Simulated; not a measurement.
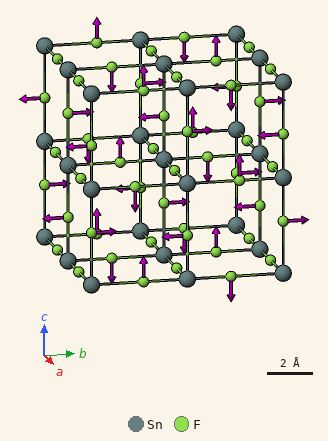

One vibrational mode of solid SnF$_{3}$ at the zone centre. Displacements are drawn as purple arrows; their common scale and sign are arbitrary. The picture is a ball-and-stick view of the conventional cell (4 times the calculation's cell), seen slightly off an axis. Lengths and directions refer to the drawn axes.

Theory: DFT PBE, scalar-relativistic, plane waves, PAW. Settings: plane-wave cutoff 420 eV; k-point mesh 6 × 6 × 6; occupations fixed; no spin polarisation.

Frequencies are those without the non-analytic (LO–TO) term.

**What mode is this, and where does it lie in the spectrum?**

This is the T₂g mode (triply degenerate; one member of the set is drawn) at 207 cm⁻¹, optical level 4 of 8, counted from below (1 lower level is imaginary, so the structure is unstable), Raman-active by symmetry. The Sn (4a) and Sn (4b) atoms stay at rest; atoms of one kind move against one another, with no net shift of their sublattice; the F–Sn bond lengths don't change to first order, so for these it is a bending, tilting or sliding motion.

Cost: the PBE phonon run behind this took 5.7 min on one thread of AMD EPYC 7R43 (Zen 3), with a peak memory of 2 GiB. Launch command: `dft run input.yaml --threads 1 --pin off --max-ram 2560MiB --backend cpu --events-out ev --progress --plain --runs-dir out`. The host was shared, so the time is rough. The program was a development build.
